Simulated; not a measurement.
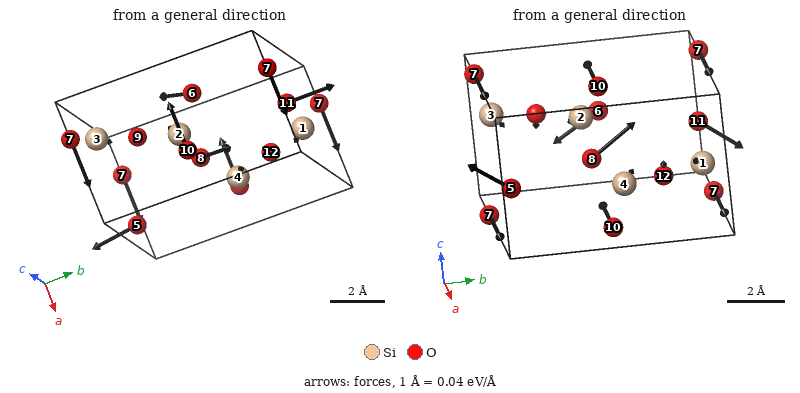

Shown here is a spheres-only view of the crystal, taken from two general directions. Thin lines show the simulation cell, with boundary atoms drawn in all their periodic places. The arrows are the computed forces on the atoms.

System: SiO2. The calculation used an electronic-structure code, DFT, PBE0, plane waves, PAW, with plane-wave cutoff 420 eV, a 4×2×4 k-point grid, no spin polarisation.

**Are the forces small enough to call this converged?**

No. The atoms still feel forces of up to about 0.069 eV/Å, above a usual threshold of 0.01 to 0.03 eV/Å.

It goes back to a structure listed in the Materials Project. Earlier steps of the study, as a rule a relaxation of our own, may have changed the cell and positions, so they can lie some per cent off the listed ones. An electronic-structure calculation with the program was run on it.

The PBE0 single point behind this (12 atoms in its input) took 40 s of wall time on one NVIDIA H100 GPU, with 2 threads of AMD EPYC 7R13 (Zen 3). The host was shared with other jobs. The program was a development build.
